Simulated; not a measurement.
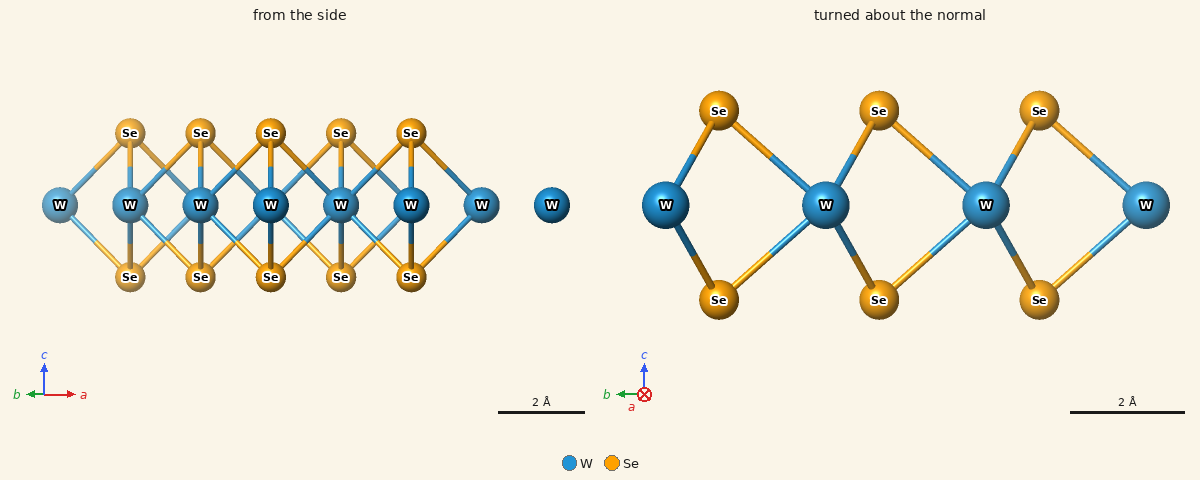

A ball-and-stick picture of a periodic sheet, seen from the side and turned about the normal. The surface normal points up in side views; the vacuum is left out. 2×3 cells are drawn in the plane, with atoms at the edges repeated.

The cell holds 1 W, 2 Se.

Q: What do the upper and lower surfaces expose?

A: The top face ends in Se, the bottom face in Se. The two faces are alike.

Q: What is the thickness of the slab?

A: About 3.3 Å from the lowest to the highest atom.

Q: Name the atomic layers in order from the top face down.

A: Three planes: Se / W / Se.

Q: How do the atoms link up?

A: Each W is bonded to six Se in a trigonal prismatic arrangement at about 2.5 Å. Se is coordinated by three W in a trigonal pyramidal arrangement at about 2.5 Å. Some metal-metal contacts may not be counted. The contacts within bonding distance build WSe2 layers parallel to the surface.

The cell started as a structure listed in the Materials Project. It was relaxed at fixed volume with DFT PBEsol, scalar-relativistic, plane waves, PAW.

Time and hardware: the PBEsol fixed-volume relaxation behind this (3 atoms in its input) needed 3 min of wall time on one thread of Intel Xeon at 2.5 GHz (Skylake/Cascade Lake), with a peak memory of 0.5 GiB. The host was shared, so the time is rough. The program was a development build.
